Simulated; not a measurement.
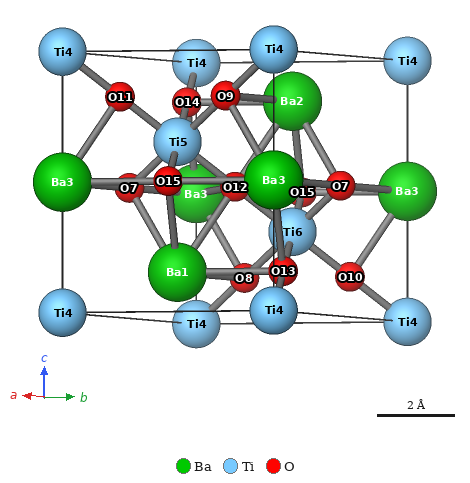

Figure 1. The input geometry of the first run (ball-and-stick view of the cell of the calculation, seen at an oblique angle; atoms are numbered from 1 in the order of the input).

## BaTiO3: a failed or faulty run and its cure

System: BaTiO3 (15 atoms in the cell).
Method of the first run: DFT, PBEsol, plane waves, PAW, no spin polarisation.

The structure derives from a Materials Project entry. Some settings of this run were made unusual or wrong on purpose. Text and figures count atoms from 1; the logs count them from 0 in places.

### Input, the first run
```yaml
crystal:
  lattice:
    - [0.0, -3.9698693316, 3.9698693316]
    - [-3.9698693316, 3.9698693316, 0.0]
    - [-3.9698693316, -3.9698693316, -3.9698693316]
  atoms:
    - { symbol: Ba, position: [0.6666666667, 0.3333333333, 0.1666666667] }
    - { symbol: Ba, position: [0.3333333333, 0.6666666667, 0.8333333333] }
    - { symbol: Ba, position: [0.0, 0.0, 0.5] }
    - { symbol: Ti, position: [0.0, 0.0, 0.0] }
    - { symbol: Ti, position: [0.6666666667, 0.3333333333, 0.6666666667] }
    - { symbol: Ti, position: [0.3333333333, 0.6666666667, 0.3333333333] }
    - { symbol: O, position: [0.5, 1.0, 0.5] }
    - { symbol: O, position: [0.1666666667, 0.3333333333, 0.1666666667] }
    - { symbol: O, position: [0.8333333333, 0.6666666667, 0.8333333333] }
    - { symbol: O, position: [0.1666666667, 0.8333333333, 0.1666666667] }
    - { symbol: O, position: [0.8333333333, 0.1666666667, 0.8333333333] }
    - { symbol: O, position: [0.5, 0.5, 0.5] }
    - { symbol: O, position: [0.6666666667, 0.8333333333, 0.1666666667] }
    - { symbol: O, position: [0.3333333333, 0.1666666667, 0.8333333333] }
    - { symbol: O, position: [1.0, 0.5, 0.5] }
basis:
  ecutwfc: 420
kpoints:
  mp_grid: { grid: [1, 1, 1] }
hamiltonian:
  xc: pbesol
scf:
  occupations: { method: gaussian, width: 0.02 }
  max_iter: 80
output:
  forces: true
  eigenvalues: true
  stress: true
relax:
  adjacent_minimum: "off"
  f_tol: 0.015
  max_steps: 60
  cell: { stress_tol: 0.15 }
```

Command:
```bash
dft run input.yaml --threads 2 --pin off --max-ram 5120MiB --backend cpu --events-out ev --progress --plain --runs-dir out
```

Hardware: 2 threads of Arm Neoverse V2, 24 GiB of memory available, shared host.

### Output, shortened to warnings, some set-up lines, iterations and results (the first run)
```
Basis set: ecut = 420 eV, 3695 PW (Γ), exchange–correlation on 80×80×96 points (8 copies of the dense FFT grid, shifted against one another)
Symmetry: 36 space group operations
k-points: 1
Initial density: superposition of atomic densities (neutral atoms: chi_scale 0, normalization atom), corrected by the library's trained network
[...]
SCF iter   1: F=—  HF=-30072.740305 eV  |F-HF|=—  |Δ(HF+E_count)|=         —  Δρ=2.20e-2  dr2=7.78e-1  ethr=1.77e-3  ⟨swp⟩=6.0  Hψ=311  notcnv=0
SCF iter   2: F=—  HF=-30072.592494 eV  |F-HF|=—  |Δ(HF+E_count)|=   1.48e-1  Δρ=9.46e-3  dr2=1.24e-1  ethr=6.48e-4  ⟨swp⟩=2.0  Hψ=106  notcnv=0  defer=4
SCF iter   3: F=—  HF=-30072.574612 eV  |F-HF|=—  |Δ(HF+E_count)|=   1.79e-2  Δρ=2.56e-3  dr2=9.33e-3  ethr=1.03e-4  ⟨swp⟩=2.0  Hψ=103  notcnv=0  defer=6
SCF iter   4: F=—  HF=-30072.575233 eV  |F-HF|=—  |Δ(HF+E_count)|=   6.21e-4  Δρ=5.25e-4  dr2=6.57e-4  ethr=7.78e-6  ⟨swp⟩=2.0  Hψ=136  notcnv=0  defer=6
SCF iter   5: F=—  HF=-30072.575362 eV  |F-HF|=—  |Δ(HF+E_count)|=   1.28e-4  Δρ=9.34e-5  dr2=2.79e-5  ethr=5.48e-7  ⟨swp⟩=2.0  Hψ=124  notcnv=0  defer=6
[... 48 lines ...]
SCF iter   5: F=-30073.970931 eV  HF=-30073.970931 eV  |F-HF|=0.00e0  |Δ(HF+E_count)|=  3.64e-12  Δρ=9.32e-8  dr2=5.49e-12  ethr=1.00e-12  ⟨swp⟩=1.0  Hψ=75  notcnv=0
SCF iter   6: F=-30073.970931 eV  HF=-30073.970931 eV  |F-HF|=0.00e0  |Δ(HF+E_count)|=  1.09e-11  Δρ=3.34e-8  dr2=5.96e-13  ethr=1.00e-12  ⟨swp⟩=1.0  Hψ=75  notcnv=0
SCF iter   7: F=-30073.970931 eV  HF=-30073.970931 eV  |F-HF|=3.64e-12  |Δ(HF+E_count)|=    0.00e0  Δρ=1.17e-8  dr2=9.10e-14  ethr=1.00e-12  ⟨swp⟩=3.0  Hψ=168  notcnv=0
SCF 7 converged in 7 iterations: F = -30073.970931 eV  dr2 = 9.10e-14
relax step   7: F+E_penalty+E_count = -30073.97093069 eV  Δ(F+E_penalty+E_count) = +9.044e-8 eV  max|allowed force component| = 1.412e-25 eV/Å  Δτ_max = 0.0000 Å  P = +0.063 …
basis re-selected at this cell: Δ(F+E_penalty+E_count) = +9.044e-8 eV, ΔP = +0.003 GPa vs the last step (what re-selecting the basis moved, of the pressure what is left beyond the Pulay correction that the steps carried, after the strain that the cell walked since its last selection, with what the …
SCF converged after 7 iterations
Free energy (F): -30073.970931 eV
Harris-Foulkes:  -30073.970931 eV  (|F-HF|=3.64e-12)
Internal energy: -30073.970931 eV  (E = F + TS)
E sigma→0 (E₀):  -30073.970931 eV
Fermi energy:    10.724115 eV
--- Per-component energies (eV) ---
  E_band       = -455.677872
  E_kinetic    = 2908.406908
  E_local      = -6402.868673  (includes V_loc(G=0)·N_el)
  E_nonlocal   = 620.440183
  E_hartree    = 2486.529942
  E_xc         = -1456.905356
  E_vxc        = -1626.497534  (∫ρ·V_xc dr)
  E_paw        = -19850.515972  (= ΣΔE_a)
  E_vpaw       = -928.241458  (= ΣTr[D̂ρ^β])
  E_aug_tail   = 0.022821  (compensation charges beyond the density's cutoff)
  E_ewald      = -8380.270827
  E_core_change = 1.190044  (= ΣΔE_core)
  E_smearing   = -0.000000  (= −TS)
  E_closure    = -0.000000  (closes the sum)
  Σ components = -30073.970931   (vs F -30073.970931, Δ=0.00e0)
--- Forces (eV/Å), atoms counted from 1 ---
  atom   1  Ba     0.00000000     0.00000000     0.00000000
  atom   2  Ba     0.00000000    -0.00000000     0.00000000
  atom   3  Ba     0.00000000     0.00000000    -0.00000000
  atom   4  Ti    -0.00000000    -0.00000000     0.00000000
  atom   5  Ti    -0.00000000     0.00000000     0.00000000
  atom   6  Ti    -0.00000000     0.00000000     0.00000000
  atom   7  O      0.00000000     0.00000000     0.00000000
  atom   8  O      0.00000000    -0.00000000     0.00000000
  atom   9  O      0.00000000     0.00000000     0.00000000
  atom  10  O     -0.00000000    -0.00000000    -0.00000000
  atom  11  O     -0.00000000    -0.00000000    -0.00000000
  atom  12  O     -0.00000000    -0.00000000    -0.00000000
  atom  13  O      0.00000000     0.00000000    -0.00000000
  atom  14  O      0.00000000     0.00000000    -0.00000000
  atom  15  O      0.00000000     0.00000000    -0.00000000
  max |Σ_I F_I| component: 1.39e-25 eV/Å
--- Stress (GPa, compression-positive) ---
        0.063016      -0.040972      -0.040972
       -0.040972       0.063016      -0.040972
[...]
```

Question: Diagnose this run and give a change of the input that cures it.

Answer: A setting was made wrong on purpose: one k-point for a small cell (`kpoints.mp_grid.grid`). One point cannot sample the zone of a small cell. The run converged all the same; its numbers are those of the faulty input and shouldn't be used.

A run of the same system that converges differs from this input as follows (lines with − go, lines with + come):
```diff
-  mp_grid: { grid: [1, 1, 1] }
+  mp_grid: { grid: [6, 6, 4] }
-  max_iter: 80
```

### Output, shortened to warnings, some set-up lines, iterations and results (the second run)
```
Basis set: ecut = 420 eV, 3695 PW (Γ), exchange–correlation on 80×80×96 points (8 copies of the dense FFT grid, shifted against one another)
Symmetry: 36 space group operations
k-points: 24 of 144
Initial density: superposition of atomic densities (neutral atoms: chi_scale 0, normalization atom), corrected by the library's trained network
[...]
SCF iter   1: F=—  HF=-30082.490725 eV  |F-HF|=—  |Δ(HF+E_count)|=         —  Δρ=1.70e-2  dr2=4.65e-1  ethr=1.77e-3  ⟨swp⟩=6.1  Hψ=7505  notcnv=0  defer=16
SCF iter   2: F=—  HF=-30082.393616 eV  |F-HF|=—  |Δ(HF+E_count)|=   9.71e-2  Δρ=4.36e-3  dr2=4.12e-2  ethr=3.88e-4  ⟨swp⟩=2.0  Hψ=2835  notcnv=0  defer=173
SCF iter   3: F=—  HF=-30082.388593 eV  |F-HF|=—  |Δ(HF+E_count)|=   5.02e-3  Δρ=1.36e-3  dr2=3.86e-3  ethr=3.44e-5  ⟨swp⟩=2.0  Hψ=2517  notcnv=0  defer=175
SCF iter   4: F=—  HF=-30082.388165 eV  |F-HF|=—  |Δ(HF+E_count)|=   4.28e-4  Δρ=1.37e-4  dr2=2.30e-5  ethr=3.21e-6  ⟨swp⟩=2.0  Hψ=3248  notcnv=0  defer=175
SCF iter   5: F=—  HF=-30082.388110 eV  |F-HF|=—  |Δ(HF+E_count)|=   5.53e-5  Δρ=3.43e-5  dr2=1.75e-6  ethr=1.92e-8  ⟨swp⟩=2.0  Hψ=3065  notcnv=0  defer=175
[... 8 lines ...]
SCF iter   5: F=-30082.388110 eV  HF=-30082.388110 eV  |F-HF|=7.28e-12  |Δ(HF+E_count)|=  3.64e-12  Δρ=2.07e-7  dr2=1.54e-11  ethr=1.00e-12  ⟨swp⟩=1.0  Hψ=1800  notcnv=0
SCF iter   6: F=-30082.388110 eV  HF=-30082.388110 eV  |F-HF|=3.64e-12  |Δ(HF+E_count)|=  3.64e-12  Δρ=3.85e-8  dr2=5.22e-13  ethr=1.00e-12  ⟨swp⟩=1.0  Hψ=1800  notcnv=0
SCF iter   7: F=-30082.388110 eV  HF=-30082.388110 eV  |F-HF|=7.28e-12  |Δ(HF+E_count)|=  7.28e-12  Δρ=5.85e-9  dr2=1.68e-14  ethr=1.00e-12  ⟨swp⟩=3.0  Hψ=3954  notcnv=0
SCF 2 converged in 7 iterations: F = -30082.388110 eV  dr2 = 1.68e-14
relax step   2: F+E_penalty+E_count = -30082.38811006 eV  Δ(F+E_penalty+E_count) = -1.080e-9 eV  max|allowed force component| = 4.164e-27 eV/Å  Δτ_max = 0.0000 Å  P = -0.005 …
basis re-selected at this cell: Δ(F+E_penalty+E_count) = -1.080e-9 eV, ΔP = +0.000 GPa vs the last step (what re-selecting the basis moved, of the pressure what is left beyond the Pulay correction that the steps carried, after the strain that the cell walked since its last selection, with what the …
SCF converged after 7 iterations
Free energy (F): -30082.388110 eV
Harris-Foulkes:  -30082.388110 eV  (|F-HF|=7.28e-12)
Internal energy: -30082.388110 eV  (E = F + TS)
E sigma→0 (E₀):  -30082.388110 eV
Fermi energy:    11.417192 eV
--- Per-component energies (eV) ---
  E_band       = -388.851245
  E_kinetic    = 2907.746669
  E_local      = -6181.193572  (includes V_loc(G=0)·N_el)
  E_nonlocal   = 620.866357
  E_hartree    = 2412.011963
  E_xc         = -1460.305461
  E_vxc        = -1631.384822  (∫ρ·V_xc dr)
  E_paw        = -19850.555081  (= ΣΔE_a)
  E_vpaw       = -928.932224  (= ΣTr[D̂ρ^β])
  E_aug_tail   = 0.022416  (compensation charges beyond the density's cutoff)
  E_ewald      = -8532.171445
  E_core_change = 1.190044  (= ΣΔE_core)
  E_smearing   = -0.000000  (= −TS)
  E_closure    = 0.000000  (closes the sum)
  Σ components = -30082.388110   (vs F -30082.388110, Δ=0.00e0)
--- Forces (eV/Å), atoms counted from 1 ---
  atom   1  Ba    -0.00000000    -0.00000000    -0.00000000
  atom   2  Ba     0.00000000     0.00000000     0.00000000
  atom   3  Ba     0.00000000     0.00000000     0.00000000
  atom   4  Ti     0.00000000     0.00000000     0.00000000
  atom   5  Ti    -0.00000000    -0.00000000     0.00000000
  atom   6  Ti    -0.00000000     0.00000000     0.00000000
  atom   7  O     -0.00000000     0.00000000     0.00000000
  atom   8  O     -0.00000000     0.00000000     0.00000000
  atom   9  O     -0.00000000     0.00000000     0.00000000
  atom  10  O     -0.00000000    -0.00000000    -0.00000000
  atom  11  O     -0.00000000     0.00000000    -0.00000000
  atom  12  O      0.00000000     0.00000000    -0.00000000
  atom  13  O     -0.00000000    -0.00000000    -0.00000000
  atom  14  O     -0.00000000    -0.00000000     0.00000000
  atom  15  O     -0.00000000     0.00000000     0.00000000
  max |Σ_I F_I| component: 7.55e-27 eV/Å
--- Stress (GPa, compression-positive) ---
       -0.004824      -0.000150      -0.000150
       -0.000150      -0.004824      -0.000150
[...]
```

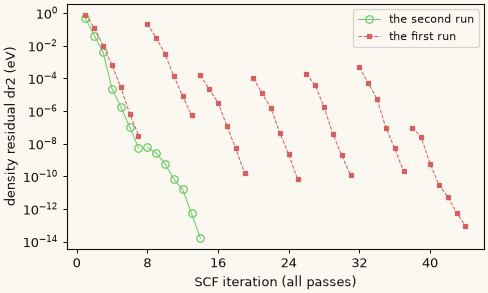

Figure 2. Convergence of the two runs: density residual dr2 against the SCF iteration. A break in a curve parts two SCF passes. The second run takes 14 iterations in all, and the first run takes 44.

### The two runs side by side

```tsv
quantity	the first run	the second run
outcome	converged	converged
free energy per atom (eV)	−2004.9314	−2005.4925
gap on the mesh (eV)	0.74	1.82
pressure (GPa)	0.06	0.00
volume per atom (Å³)	13.21	12.51
largest force (eV/Å)	0.000	0.000
SCF iterations	44	14
irreducible k-points	1	24
wall time (shared host)	5.9 s	22 s
```

The free energy of the second run is 561.1 meV per atom lower, which comes mainly from the change of mesh; a solver setting shouldn't move a converged energy. The gap on the mesh goes from 0.74 to 1.82 eV. The volume per atom goes from 13.21 to 12.51 Å³. The SCF takes 14 iterations over all geometry steps against 44. The irreducible k-points go from 1 to 24. On the same kind of shared host the second run took about 3.7 times as long.
